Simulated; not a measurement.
**Nudged elastic band of Bi7Te4Se8 (part 4 of 4)**

Bi7Te4Se8 (defect cell, 19 atoms in the cell); DFT with PBE, PAW plane waves, no spin polarisation; cutoff 420 eV, 2×2×2 k-mesh, Fermi–Dirac smearing of 0.1 eV. The structure derives from an entry of the Crystallography Open Database.

Geometry of the input (Å; fractional positions):
```
8.2862  -0.0000  -0.0000
-4.1431  7.1761  0.0000
-2.0716  1.1960  9.6197
Bi 0.2027  0.3037  0.1935
Bi 0.2987  0.1976  0.8070
Se 0.1047  0.3916  0.6354
Se 0.3930  0.1074  0.3626
Te -0.0022  -0.0027  0.0005
Bi 0.2022  0.8028  0.1933
Bi 0.3016  0.7045  0.8047
Se 0.1051  0.8964  0.6327
Se 0.3950  0.6081  0.3618
Te 0.0004  0.5012  0.0024
Bi 0.6943  0.3020  0.1911
Bi 0.8022  0.1951  0.8059
Se 0.6046  0.3952  0.6345
Se 0.8907  0.1028  0.3689
Te 0.4979  0.0022  0.0002
Bi 0.8009  0.6983  0.8054
Se 0.6062  0.8929  0.6360
Se 0.8905  0.6066  0.3662
Te 0.4975  0.4982  -0.0005
```

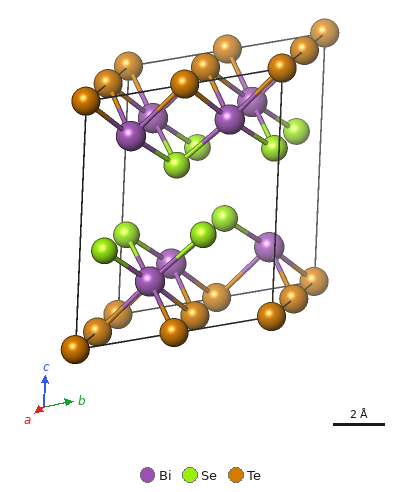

The input geometry (ball-and-stick view of the cell of the calculation, seen slightly off an axis).

## The last band as extended XYZ, continued
```
19
Lattice="8.2862 -0.0000 -0.0000 -4.1431 7.1761 0.0000 -2.0716 1.1960 9.6197" Properties=species:S:1:pos:R:3:forces:R:3 image=5 energy=-158451.57412
Bi   -0.1242    2.2962    2.1486    0.0588  -0.0018  -0.0034
Bi    0.0052    2.3003    7.5219    0.0059   0.0261  -0.0630
Se   -2.0054    3.6789    6.0747    0.0011  -0.0303  -0.0134
Se    2.1700    1.4528    3.3533   -0.0115  -0.0946   0.0444
Te   -0.0484   -0.0594    0.0106    0.0379   0.0144  -0.0514
Bi   -1.9177    6.1269    2.1162   -0.0275  -0.0483   0.0286
Bi   -2.1831    6.1008    7.8643    0.0607  -0.0615   0.0666
Se   -4.3903    7.2223    5.5971    0.0485  -0.0258  -0.0103
Se    0.0964    4.7361    3.6436   -0.0501  -0.0248   0.0465
Te   -2.3646    3.6213    0.0284    0.0257  -0.0341  -0.0153
Bi    2.4795    5.4894    2.2773   -0.1246   0.2973  -0.0410
Bi    4.1417    2.5079    7.5328    0.0175  -0.0139  -0.0036
Se    2.0255    3.5748    5.9245    0.0173  -0.0056  -0.0405
Se    6.4690    0.7618    3.9439    0.0061   0.0928   0.0835
Te    4.3036    0.1620    0.1370   -0.0008  -0.0146   0.0237
Bi    1.8740    5.9959    7.4043    0.0201  -0.0061  -0.0090
Se   -0.2488    7.2459    5.9971    0.0100  -0.0307   0.0030
Se    4.5957    4.4780    3.6326   -0.1882  -0.0087  -0.1164
Te    1.9167    3.5058   -0.1335    0.0932  -0.0299   0.0708
19
Lattice="8.2862 -0.0000 -0.0000 -4.1431 7.1761 0.0000 -2.0716 1.1960 9.6197" Properties=species:S:1:pos:R:3:forces:R:3 image=6 energy=-158451.82424
Bi    0.0945    2.3295    2.1743    0.0014   0.0062   0.0004
Bi   -0.0477    2.4337    7.4141   -0.0005   0.0060   0.0098
Se   -2.1335    3.7518    6.0420   -0.0010  -0.0033  -0.0025
Se    2.2415    1.2717    3.4623    0.0017  -0.0005   0.0015
Te   -0.0209    0.0104   -0.0487    0.0102  -0.0060  -0.0144
Bi   -2.0828    5.9848    2.1259   -0.0017   0.0009  -0.0049
Bi   -2.0965    5.9926    7.9947    0.0001   0.0001   0.0137
Se   -4.3141    7.2729    5.5781   -0.0005   0.0004  -0.0082
Se    0.0124    4.7752    3.6588    0.0020  -0.0012   0.0024
Te   -2.2734    3.5110    0.0742   -0.0006   0.0057  -0.0049
Bi    2.1714    5.9270    2.1742   -0.0048  -0.0043   0.0002
Bi    4.0959    2.4174    7.5237   -0.0051   0.0030   0.0017
Se    2.0420    3.6034    5.8637    0.0011  -0.0006   0.0023
Se    6.5235    1.0160    4.0611    0.0047  -0.0030   0.0059
Te    4.1072    0.2107    0.0740   -0.0052  -0.0026  -0.0047
Bi    2.0100    5.9978    7.4145   -0.0052  -0.0024   0.0094
Se   -0.1743    7.1451    6.0421    0.0024   0.0026  -0.0025
Se    4.1609    4.5964    3.4623    0.0015  -0.0011   0.0015
Te    2.1361    3.5490   -0.0114   -0.0003   0.0002  -0.0067
```

The run behind this (19 atoms in its input) took 6.9 min of wall time on 4 threads of AMD EPYC 9R45 (Zen 5), with a peak memory of 4.9 GiB. Launch command: `dft run input.yaml --threads 4 --pin off --max-ram 8192MiB --backend cpu --events-out ev --progress --plain --runs-dir out`. The host was shared, so the time is rough. The program was a development build.
